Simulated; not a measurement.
**FeCo (interface cell): density, localisation and related maps**

```yaml
crystal:
  lattice:
    - [2.84488, 0.00000, 0.00000]
    - [0.00000, 2.84488, 0.00000]
    - [0.00000, 0.00000, 17.07124]
  atoms:
    - { symbol: Fe, position: [0.50000, 0.50000, 0.08116] }
    - { symbol: Co, position: [0.00000, 0.00000, 0.00178] }
    - { symbol: Fe, position: [0.50000, 0.50000, 0.24846] }
    - { symbol: Co, position: [0.00000, 0.00000, 0.16601] }
    - { symbol: Fe, position: [0.50000, 0.50000, 0.41526] }
    - { symbol: Co, position: [0.00000, 0.00000, 0.33212] }
    - { symbol: Co, position: [0.50000, 0.50000, 0.58454] }
    - { symbol: Fe, position: [0.00000, 0.00000, 0.50140] }
    - { symbol: Co, position: [0.50000, 0.50000, 0.75065] }
    - { symbol: Fe, position: [0.00000, 0.00000, 0.66821] }
    - { symbol: Co, position: [0.50000, 0.50000, 0.91488] }
    - { symbol: Fe, position: [0.00000, 0.00000, 0.83551] }
```

Spin-polarised.

Computed with DFT PBE, scalar-relativistic, plane waves, PAW.

The density is the valence pseudo-density of a PAW calculation; it isn't the true density close to the nuclei.

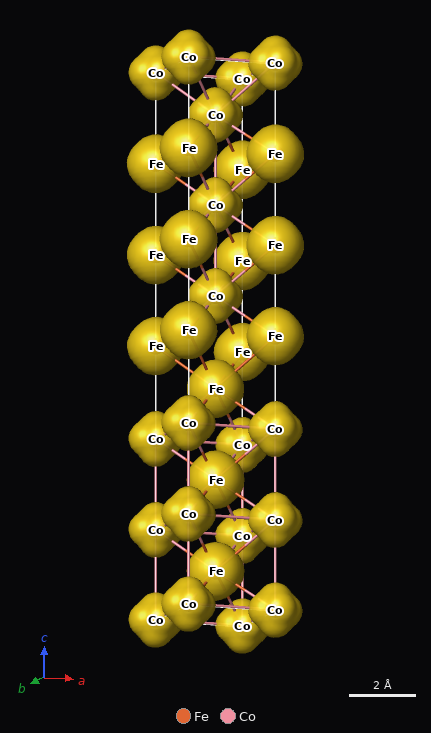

Figure 1. Isosurfaces of the magnetisation density (up minus down) at +0.15 (yellow) and −0.15 e/Å³ (cyan), seen at an oblique angle. Sticks mark near contacts.

Where is the spin, and how is it ordered?

The largest spin moments sit on Fe: +2.8 μB (×6); Co: +1.8 μB (×6) in one cell of 12 atoms: parallel moments (a ferromagnetic arrangement) in this solution. The cell of the calculation (12 atoms) carries 26.9 μB of net spin moment. Only one sign reaches the isovalue.

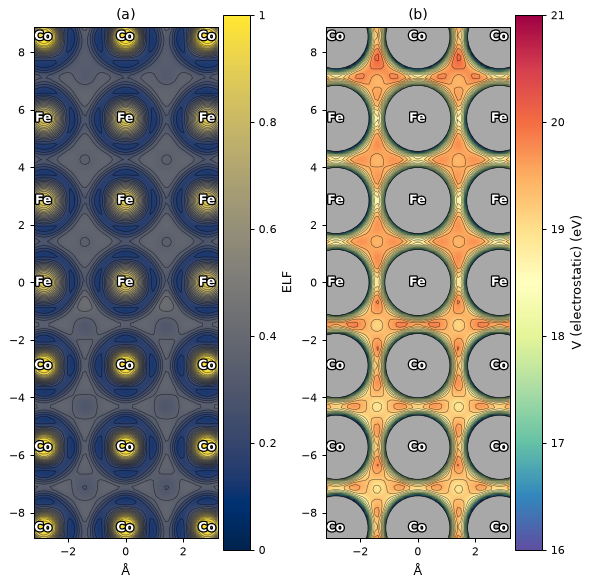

Figure 2. (a) electron localisation function; (b) electrostatic potential (local pseudopotential plus Hartree) felt by an electron on the (010) plane of the calculation cell. Grey discs cover the atomic cores in the potential map.

Interpret the plot.

Atoms in the plane: Co and Fe. Co–Co (2.80 Å): the ELF is about 0.35 at the midpoint. Co–Co (2.84 Å): the ELF is about 0.35 at the midpoint. The features right at Co and Fe lie inside the PAW spheres, where the map follows smoothed inner orbitals and isn't to be read closely. Outside the cores the potential energy rises away from the atoms and is highest about 1.6 Å from the nearest atoms; its zero is arbitrary.

Does the calculation make it a metal, or give it a gap?

It is gapless in this calculation (a metal or semimetal).

The PBE cell relaxation behind this (12 atoms in its input) took 14 min on 2 threads of AMD EPYC 7R43 (Zen 3), with a peak memory of 1.7 GiB. The command was `dft run input.yaml --threads 2 --pin off --max-ram 5120MiB --backend cpu --events-out ev --progress --plain --runs-dir out`. The host was shared with other jobs. The program was a development build.
